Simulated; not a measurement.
ZnO, space group F-43m (No. 216), a = 4.629 Å, b = 4.629 Å, c = 4.629 Å, α = 90.00°, β = 90.00°, γ = 90.00°

```csv
site,Wyckoff,x,y,z
Zn,4a,0.0000,0.0000,0.0000
O,4c,0.2500,0.2500,0.2500
```

Source: a calculation's input that goes back to an entry of the Crystallography Open Database (an earlier step may have relaxed or displaced it).

Describe the coordination of Zn.

Answer. ZnO4: an essentially ideal tetrahedron (coordination number 4, S = 0.00; next best see-saw, S = 9.8). Bonds: 4 × Zn–O 2.00 Å. The next neighbour, not counted, lies at 3.27 Å.

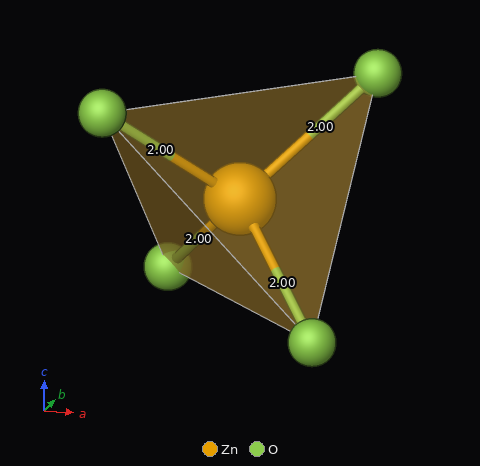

The polyhedron about Zn. Shape measures S are computed against regular polyhedra or, for capped shapes, the nearer of the equal-edge and equal-bond forms.

Run time: the PBE single point behind this (16 atoms in its input) needed 2.4 s on 4 threads (processor not recorded). The program was a development build.
